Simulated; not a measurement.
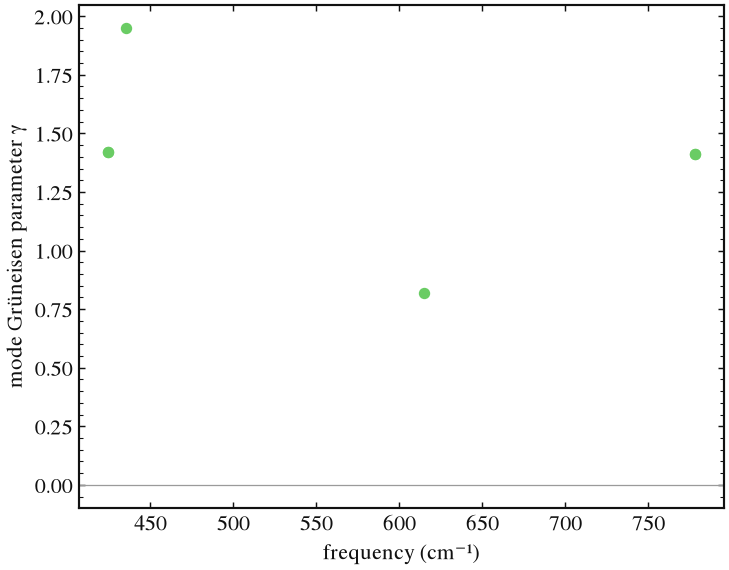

The picture above shows the mode Grüneisen parameters against frequency.

Method: mode Grüneisen parameters, minus d ln(frequency) over d ln(volume), from cells at 0.98 and 1.02 times the rest volume with shape and atoms relaxed, modes matched by rank; plane waves with PAW datasets, Γ-centred k mesh. Level: PBEsol, no spin polarisation.

> For which of these solids was it computed?
A. Cu₃Pt, Pm-3m (No. 221), 12.3 Å³/atom
B. LiZn, Fd-3m (No. 227), 13.9 Å³/atom
C. ScB₂, P6/mmm (No. 191), 9.8 Å³/atom

C, ScB₂: modes from 424.7 to 778.0 cm⁻¹. The others give: Cu₃Pt, modes from 142.9 to 240.2 cm⁻¹; LiZn, modes from 147.3 to 414.6 cm⁻¹.

For Cu₃Pt, limits of the calculation: metal sensitive to the k mesh.

For LiZn, limits of the calculation: metal sensitive to the k mesh.

For ScB₂, limits of the calculation: metal sensitive to the k mesh.

Run times: 18 timed runs behind this needed 5.3 s to 7.9 min of wall time each (median 49 s), on one thread of Arm Neoverse V1 or Arm Neoverse V2. The hosts were shared, and the program was a development build.
